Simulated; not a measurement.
## What a change does: single-point calculation on Ti$_{5}$Al$_{11}$

System: Ti$_{5}$Al$_{11}$ (16 atoms in the cell).
Method of the first run: DFT PBEsol, scalar-relativistic, plane waves, PAW, no spin polarisation.

The structure derives from a Materials Project entry. Text and figures count atoms from 1; the logs count them from 0 in places.

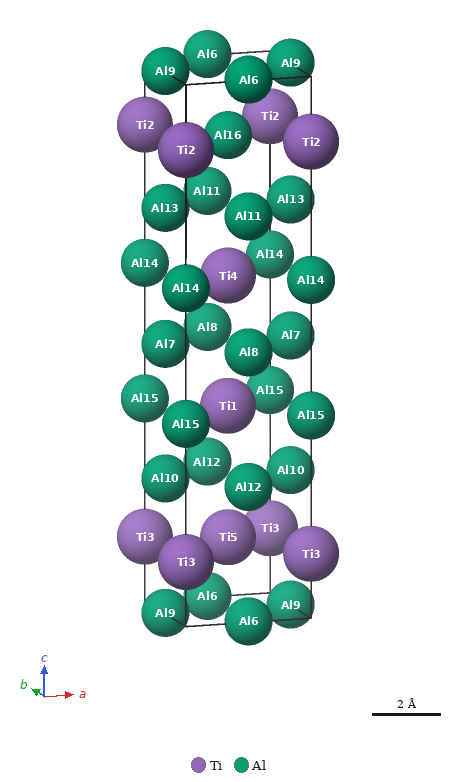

Figure 1. The structure (spheres-only view of the cell of the calculation, seen slightly off an axis; atoms are numbered from 1 in the order of the input). An atom can appear more than once, as a periodic image.

### Input, the first run
```yaml
crystal:
  lattice:
    - [3.90683164, 0.0, 0.0]
    - [0.0, 3.90683164, 0.0]
    - [0.0, 0.0, 16.40950586]
  atoms:
    - { symbol: Ti, position: [0.5, 0.5, 0.37641989] }
    - { symbol: Ti, position: [0.0, 0.0, 0.87959604] }
    - { symbol: Ti, position: [0.0, 0.0, 0.11914919] }
    - { symbol: Ti, position: [0.5, 0.5, 0.61679206] }
    - { symbol: Ti, position: [0.5, 0.5, 0.13379091] }
    - { symbol: Al, position: [0.5, 0.0, 0.00193078] }
    - { symbol: Al, position: [0.0, 0.5, 0.49844789] }
    - { symbol: Al, position: [0.5, 0.0, 0.49844789] }
    - { symbol: Al, position: [0.0, 0.5, 0.00193078] }
    - { symbol: Al, position: [0.0, 0.5, 0.25000873] }
    - { symbol: Al, position: [0.5, 0.0, 0.74939139] }
    - { symbol: Al, position: [0.5, 0.0, 0.25000873] }
    - { symbol: Al, position: [0.0, 0.5, 0.74939139] }
    - { symbol: Al, position: [0.0, 0.0, 0.62450941] }
    - { symbol: Al, position: [0.0, 0.0, 0.37426049] }
    - { symbol: Al, position: [0.5, 0.5, 0.87592541] }
basis:
  ecutwfc: 420
kpoints:
  mp_grid: { grid: [6, 6, 1] }
hamiltonian:
  xc: pbesol
scf:
  occupations: { method: gaussian, width: 0.1 }
output:
  forces: true
  stress: true
  eigenvalues: true
```

Command:
```bash
dft run input.yaml --threads 4 --pin off --max-ram 10240MiB --backend cpu --events-out ev --progress --plain --runs-dir out
```

Hardware: 4 threads of Oxide Virtual Turin-like (Zen 5), 32 GiB of memory available, shared host.

### Output, shortened to warnings, some set-up lines, iterations and results (the first run)
```
Basis set: ecut = 420 eV, 4911 PW (Γ), exchange–correlation on 54×54×240 points (8 copies of the dense FFT grid, shifted against one another)
Symmetry: 8 space group operations
k-points: 10 of 36
Initial density: superposition of atomic densities (neutral atoms: chi_scale 0, normalization atom), corrected by the library's trained network
[...]
SCF iter   1: F=—  HF=-18146.229573 eV  |F-HF|=—  |Δ(HF+E_count)|=         —  Δρ=1.12e-2  dr2=4.21e0  ethr=1.77e-3  ⟨swp⟩=7.6  Hψ=2990  notcnv=0
SCF iter   2: F=—  HF=-18146.157846 eV  |F-HF|=—  |Δ(HF+E_count)|=   7.17e-2  Δρ=5.57e-3  dr2=1.44e0  ethr=1.77e-3  ⟨swp⟩=1.4  Hψ=734  notcnv=0  defer=2
SCF iter   3: F=—  HF=-18146.122020 eV  |F-HF|=—  |Δ(HF+E_count)|=   3.58e-2  Δρ=1.10e-3  dr2=2.00e-2  ethr=1.55e-3  ⟨swp⟩=1.3  Hψ=545  notcnv=0  defer=2
SCF iter   4: F=—  HF=-18146.120399 eV  |F-HF|=—  |Δ(HF+E_count)|=   1.62e-3  Δρ=3.81e-4  dr2=4.25e-3  ethr=2.15e-5  ⟨swp⟩=2.0  Hψ=662  notcnv=0  defer=25
SCF iter   5: F=—  HF=-18146.120266 eV  |F-HF|=—  |Δ(HF+E_count)|=   1.33e-4  Δρ=1.01e-4  dr2=1.43e-4  ethr=4.57e-6  ⟨swp⟩=1.1  Hψ=541  notcnv=0  defer=25
SCF iter   6: F=—  HF=-18146.120260 eV  |F-HF|=—  |Δ(HF+E_count)|=   5.64e-6  Δρ=3.32e-5  dr2=1.09e-5  ethr=1.53e-7  ⟨swp⟩=2.3  Hψ=708  notcnv=0  defer=25
SCF iter   7: F=—  HF=-18146.120389 eV  |F-HF|=—  |Δ(HF+E_count)|=   1.28e-4  Δρ=1.05e-5  dr2=8.29e-7  ethr=1.17e-8  ⟨swp⟩=2.0  Hψ=768  notcnv=0  defer=90
SCF iter   8: F=-18146.120389 eV  HF=-18146.120389 eV  |F-HF|=7.47e-8  |Δ(HF+E_count)|=   9.81e-8  Δρ=3.23e-6  dr2=7.76e-8  ethr=1.08e-10  ⟨swp⟩=12.0  Hψ=2807  notcnv=0
SCF 1 converged in 8 iterations: F = -18146.120389 eV  dr2 = 7.76e-8
SCF converged after 8 iterations
Free energy (F): -18146.120389 eV
Harris-Foulkes:  -18146.120389 eV  (|F-HF|=7.47e-8)
Internal energy: -18146.071338 eV  (E = F + TS)
E sigma→0 (E₀):  -18146.095863 eV
Entropy (-TS):   -0.049050 eV (-3.066 meV/atom)
Fermi energy:    10.278918 eV
--- Per-component energies (eV) ---
  E_band       = -774.431030
  E_kinetic    = 1629.612357
  E_local      = -6745.952612  (includes V_loc(G=0)·N_el)
  E_nonlocal   = 166.997889
  E_hartree    = 3005.569279
  E_xc         = -923.834035
  E_vxc        = -937.255065  (∫ρ·V_xc dr)
  E_paw        = -10119.825009  (= ΣΔE_a)
  E_vpaw       = -898.992007  (= ΣTr[D̂ρ^β])
  E_aug_tail   = 0.000564  (compensation charges beyond the density's cutoff)
  E_ewald      = -5159.547222
  E_core_change = 0.907451  (= ΣΔE_core)
  E_smearing   = -0.049050  (= −TS)
  E_closure    = 0.000000  (closes the sum)
  Σ components = -18146.120389   (vs F -18146.120389, Δ=0.00e0)
--- Forces (eV/Å), atoms counted from 1 ---
  atom   1  Ti    -0.00000000     0.00000000    -0.06781376
  atom   2  Ti    -0.00000000     0.00000000    -0.01476584
  atom   3  Ti     0.00000000     0.00000000     0.02148071
  atom   4  Ti     0.00000000     0.00000000    -0.06993646
  atom   5  Ti     0.00000000     0.00000000     0.05454250
  atom   6  Al     0.00000000     0.00000000     0.06155079
  atom   7  Al     0.00000000     0.00000000    -0.00380524
  atom   8  Al     0.00000000     0.00000000    -0.00380524
  atom   9  Al    -0.00000000     0.00000000     0.06155079
  atom  10  Al    -0.00000000     0.00000000    -0.01135633
  atom  11  Al    -0.00000000     0.00000000     0.01677966
  atom  12  Al     0.00000000     0.00000000    -0.01135633
  atom  13  Al     0.00000000     0.00000000     0.01677966
  atom  14  Al    -0.00000000     0.00000000    -0.02103718
  atom  15  Al     0.00000000     0.00000000    -0.02689378
  atom  16  Al    -0.00000000     0.00000000    -0.00194299
  max |Σ_I F_I| component: 2.90e-5 eV/Å
--- Stress (GPa, compression-positive) ---
       -1.008426       0.000000       0.000000
        0.000000      -1.008426       0.000000
        0.000000       0.000000      -0.667893
  P = ⅓ Tr σ = -0.8949 GPa (-8.949 kbar)
```

For the second run the input was changed thus:
```diff
-  mp_grid: { grid: [6, 6, 1] }
+  mp_grid: { grid: [10, 10, 4] }
+  populations: true
+  write_density: true
+  write_potential: true
+  elf: true
+  volumetric_format: npy
```

What does this change do to the results?

The free energy of the second run is 4.0 meV per atom lower, which measures how much it depends on this numerical setting. The SCF takes 9 iterations against 8. The irreducible k-points go from 10 to 63. On the same kind of shared host the second run took about 6.6 times as long.

### Output, shortened to warnings, some set-up lines, iterations and results (the second run)
```
Basis set: ecut = 420 eV, 4911 PW (Γ), exchange–correlation on 54×54×240 points (8 copies of the dense FFT grid, shifted against one another)
Symmetry: 8 space group operations
k-points: 63 of 400 (time reversal used)
Initial density: superposition of atomic densities (neutral atoms: chi_scale 0, normalization atom), corrected by the library's trained network
[...]
SCF iter   1: F=—  HF=-18146.299445 eV  |F-HF|=—  |Δ(HF+E_count)|=         —  Δρ=1.13e-2  dr2=4.06e0  ethr=1.77e-3  ⟨swp⟩=7.6  Hψ=18899  notcnv=0
SCF iter   2: F=—  HF=-18146.223799 eV  |F-HF|=—  |Δ(HF+E_count)|=   7.56e-2  Δρ=5.52e-3  dr2=1.42e0  ethr=1.77e-3  ⟨swp⟩=1.5  Hψ=4656  notcnv=0  defer=8
SCF iter   3: F=—  HF=-18146.185972 eV  |F-HF|=—  |Δ(HF+E_count)|=   3.78e-2  Δρ=1.11e-3  dr2=2.96e-2  ethr=1.53e-3  ⟨swp⟩=1.1  Hψ=3491  notcnv=0  defer=18
SCF iter   4: F=—  HF=-18146.184003 eV  |F-HF|=—  |Δ(HF+E_count)|=   1.97e-3  Δρ=3.64e-4  dr2=3.95e-3  ethr=3.18e-5  ⟨swp⟩=1.9  Hψ=3954  notcnv=0  defer=184
SCF iter   5: F=—  HF=-18146.183893 eV  |F-HF|=—  |Δ(HF+E_count)|=   1.11e-4  Δρ=1.06e-4  dr2=1.34e-4  ethr=4.24e-6  ⟨swp⟩=1.2  Hψ=3530  notcnv=0  defer=189
SCF iter   6: F=—  HF=-18146.183886 eV  |F-HF|=—  |Δ(HF+E_count)|=   7.06e-6  Δρ=3.80e-5  dr2=1.16e-5  ethr=1.44e-7  ⟨swp⟩=2.0  Hψ=4301  notcnv=0  defer=189
SCF iter   7: F=—  HF=-18146.184016 eV  |F-HF|=—  |Δ(HF+E_count)|=   1.30e-4  Δρ=1.13e-5  dr2=1.06e-6  ethr=1.24e-8  ⟨swp⟩=2.2  Hψ=5325  notcnv=0  defer=482
SCF iter   8: F=—  HF=-18146.184016 eV  |F-HF|=—  |Δ(HF+E_count)|=   1.22e-7  Δρ=3.45e-6  dr2=1.04e-7  ethr=1.08e-10  ⟨swp⟩=15.3  Hψ=25928  notcnv=0
SCF iter   9: F=-18146.184016 eV  HF=-18146.184016 eV  |F-HF|=7.84e-9  |Δ(HF+E_count)|=   8.59e-9  Δρ=6.89e-7  dr2=8.24e-9  ethr=1.08e-10  ⟨swp⟩=7.0  Hψ=17736  notcnv=0
SCF 1 converged in 9 iterations: F = -18146.184016 eV  dr2 = 8.24e-9
SCF converged after 9 iterations
Free energy (F): -18146.184016 eV
Harris-Foulkes:  -18146.184016 eV  (|F-HF|=7.84e-9)
Internal energy: -18146.152718 eV  (E = F + TS)
E sigma→0 (E₀):  -18146.168367 eV
Entropy (-TS):   -0.031297 eV (-1.956 meV/atom)
Fermi energy:    10.332410 eV
--- Per-component energies (eV) ---
  E_band       = -774.772972
  E_kinetic    = 1629.393899
  E_local      = -6745.557352  (includes V_loc(G=0)·N_el)
  E_nonlocal   = 166.964283
  E_hartree    = 3005.292494
  E_xc         = -923.845376
  E_vxc        = -937.263376  (∫ρ·V_xc dr)
  E_paw        = -10119.761458  (= ΣΔE_a)
  E_vpaw       = -898.897303  (= ΣTr[D̂ρ^β])
  E_aug_tail   = 0.000564  (compensation charges beyond the density's cutoff)
  E_ewald      = -5159.547222
  E_core_change = 0.907451  (= ΣΔE_core)
  E_smearing   = -0.031297  (= −TS)
  E_closure    = 0.000000  (closes the sum)
  Σ components = -18146.184016   (vs F -18146.184016, Δ=0.00e0)
--- Forces (eV/Å), atoms counted from 1 ---
  atom   1  Ti     0.00000000     0.00000000     0.00386801
  atom   2  Ti     0.00000000     0.00000000     0.00053746
  atom   3  Ti     0.00000000     0.00000000     0.05895011
  atom   4  Ti    -0.00000000     0.00000000    -0.03189694
  atom   5  Ti    -0.00000000     0.00000000    -0.04475837
  atom   6  Al    -0.00000000     0.00000000     0.08160378
  atom   7  Al     0.00000000     0.00000000    -0.00183489
  atom   8  Al    -0.00000000     0.00000000    -0.00183489
  atom   9  Al     0.00000000     0.00000000     0.08160378
  atom  10  Al    -0.00000000     0.00000000    -0.05138675
  atom  11  Al     0.00000000     0.00000000    -0.00874346
  atom  12  Al     0.00000000     0.00000000    -0.05138675
  atom  13  Al     0.00000000     0.00000000    -0.00874346
  atom  14  Al     0.00000000     0.00000000    -0.01012104
  atom  15  Al    -0.00000000     0.00000000    -0.00340976
  atom  16  Al     0.00000000     0.00000000    -0.01245688
  max |Σ_I F_I| component: 1.00e-5 eV/Å
--- Stress (GPa, compression-positive) ---
       -0.961192       0.000000       0.000000
        0.000000      -0.961192       0.000000
        0.000000       0.000000      -0.739542
  P = ⅓ Tr σ = -0.8873 GPa (-8.873 kbar)
--- Löwdin populations: 16 sites ---
  site symbol       q [e]
     0     Ti     11.5226
     1     Ti     11.5273
     2     Ti     11.5323
     3     Ti     11.5473
     4     Ti     11.5406
     5     Al      3.2516
     6     Al      3.1136
     7     Al      3.1136
     8     Al      3.2516
     9     Al      3.2416
    10     Al      3.1048
    11     Al      3.2416
    12     Al      3.1048
    13     Al      3.0895
    14     Al      3.1181
    15     Al      3.1040
  spilling = 0.006398 (of n_electrons = 93.000000)
```

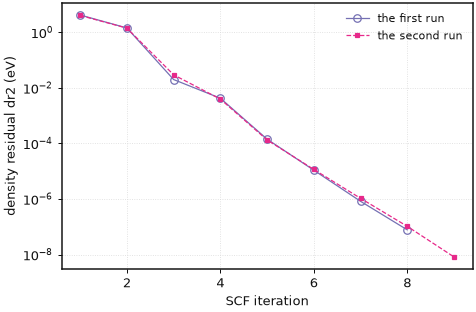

Figure 2. Convergence of the two runs: density residual dr2 against the SCF iteration. The first run takes 8 iterations in all, and the second run takes 9.

### The two runs side by side

```csv
quantity,the first run,the second run
outcome,converged,converged
free energy per atom (eV),−1134.1325,−1134.1365
"energy per atom, smearing taken to zero (eV)",−1134.1310,−1134.1355
gap on the mesh (eV),0.00,0.00
pressure (GPa),−0.89,−0.89
largest force (eV/Å),0.070,0.082
SCF iterations,8,9
irreducible k-points,10,63
plane waves at Γ,4911,4911
wall time (shared host),4.3 s,29 s
```
